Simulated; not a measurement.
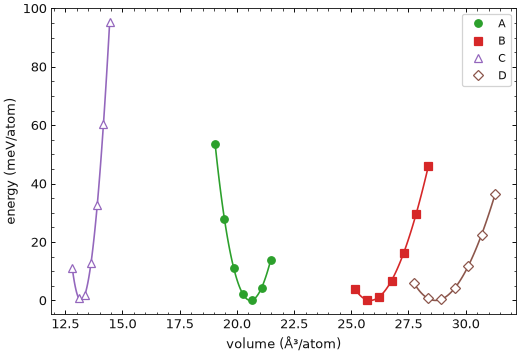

The plot gives the computed energy against volume, with one curve for each compound, for PtSe₂, SiTe₂, Ta₂N and TiTe₂ (all in space group P-3m1 (No. 164)). The labels are replaced by letters.

Computed with an electronic-structure code: plane-wave DFT, no spin polarisation; energies at scaled volumes of the given cell, shape and fractions fixed, counted from the fit's minimum, third-order Birch-Murnaghan fit. Level: PBEsol.

```tsv
setting	value
occupations	Fermi–Dirac
smearing width	0.05 eV
potentials	built-in PAW
wave cutoff	420 eV
density cutoff	1680 eV
```

### Which letter stands for which compound?

A: PtSe2; B: TiTe2; C: Ta2N; D: SiTe2.

Note: spin-orbit coupling left out, heavy elements (PtSe2); shape and atomic fractions are frozen while scaling, which makes layered, chain and framework solids too stiff.

Timing: 4 timed runs behind this (PBEsol equation of state; inputs of 3 atoms) took 15 to 44 s of wall time each, on one thread of Intel Xeon at 2.3 GHz. The hosts were shared with other jobs. The program was a development build.
